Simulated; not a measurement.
Al6Ru

The calculation's input:

```
crystal:
  lattice:
    - [3.7266467289, -3.2676271012, 0.0]
    - [3.7266467289, 3.2676271012, 0.0]
    - [0.0, 0.0, 8.9408623229]
  atoms:
    - { symbol: Al, position: [0.3196302109, 0.3196302109, 0.0] }
    - { symbol: Al, position: [0.6803697891, 0.6803697891, 0.5] }
    - { symbol: Al, position: [0.6803697891, 0.6803697891, 0.0] }
    - { symbol: Al, position: [0.3196302109, 0.3196302109, 0.5] }
    - { symbol: Al, position: [0.8570133594, 0.1429866406, 0.0984224312] }
    - { symbol: Al, position: [0.1429866406, 0.8570133594, 0.5984224312] }
    - { symbol: Al, position: [0.8570133594, 0.1429866406, 0.4015775688] }
    - { symbol: Al, position: [0.1429866406, 0.8570133594, 0.9015775688] }
    - { symbol: Al, position: [0.0215527273, 0.6178939395, 0.25] }
    - { symbol: Al, position: [0.9784472727, 0.3821060605, 0.75] }
    - { symbol: Al, position: [0.3821060605, 0.9784472727, 0.25] }
    - { symbol: Al, position: [0.6178939395, 0.0215527273, 0.75] }
    - { symbol: Ru, position: [0.5355762211, 0.4644237789, 0.25] }
    - { symbol: Ru, position: [0.4644237789, 0.5355762211, 0.75] }
basis:
  ecutwfc: 420
kpoints:
  mp_grid: { grid: [8, 8, 4] }
  band_path:
    path:
      - [[0.0, 0.0, 0.0], [0.5, 0.5, 0.0], [0.44220671, 0.55779329, 0.0]]
      - [[-0.44220671, 0.44220671, 0.0], [0.0, 0.0, 0.0], [0.0, 0.0, 0.5], [-0.44220671, 0.44220671, 0.5]]
      - [[0.44220671, 0.55779329, 0.5], [0.5, 0.5, 0.5], [0.5, 0.5, 0.0]]
      - [[0.0, 0.0, 0.0], [0.0, 0.5, 0.0], [0.0, 0.5, 0.5], [0.0, 0.0, 0.5], [0.5, 0.5, 0.5]]
    npoints: 10
hamiltonian:
  xc: pbesol
scf:
  occupations: { method: gaussian, width: 0.1 }
  n_extra_bands: 35
output:
  forces: true
  stress: true
  eigenvalues: true
  populations: true
  dos: { projected: true, de: 0.02, nscf_kmesh: { grid: [12, 12, 6] } }
  bader: false
  write_density: true
  write_potential: true
  elf: true
  volumetric_format: npy
```

Launched as:

```sh
dft run input.yaml --threads 4 --pin off --max-ram 10240MiB --backend cpu --events-out ev --progress --plain --runs-dir out
```

Below, planes, directions and counts refer to the conventional cell (a = 7.45 Å, b = 6.54 Å, c = 8.94 Å, α = 90.00°, β = 90.00°, γ = 90.00°).

Space group Cmcm; a cell that goes back to a database of computed crystals (as listed there, or changed since), not necessarily the ambient phase; computed without spin polarisation.

All numbers below come from DFT PBEsol, scalar-relativistic, plane waves, PAW.

> What can the converged valence pseudo-density and electron localisation function tell about the bonding?

Al–Ru (2.56 Å): ρ at the midpoint is about 0.4 e/Å³; the ELF is about 0.45 at the midpoint.
Al–Ru (2.62 Å): ρ is about 0.37 e/Å³ halfway; the ELF is about 0.45 at the midpoint.
Al–Al (2.69 Å): the density is about 0.24 e/Å³ at the midpoint; the ELF peaks at about 0.70 between the atoms.

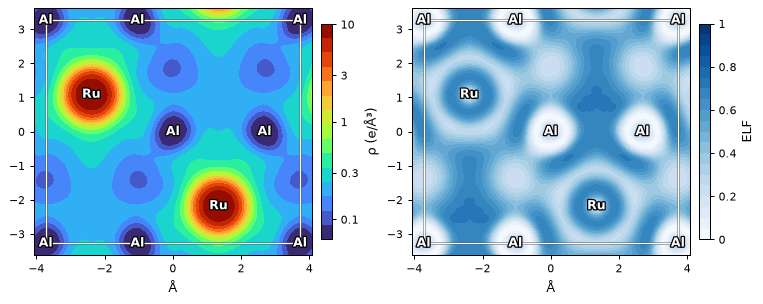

Computed valence pseudo-density and electron localisation function on the (001) plane of the conventional cell, in this order. 

The density is the valence pseudo-density of a PAW calculation; it isn't the true density close to the nuclei.

Time and hardware: the PBEsol single point behind this (14 atoms in its input) took 33 s of wall time on 4 threads of Intel Xeon 6975P-C (Granite Rapids), with a peak memory of 1.7 GiB. The host was shared, and the program was a development build.
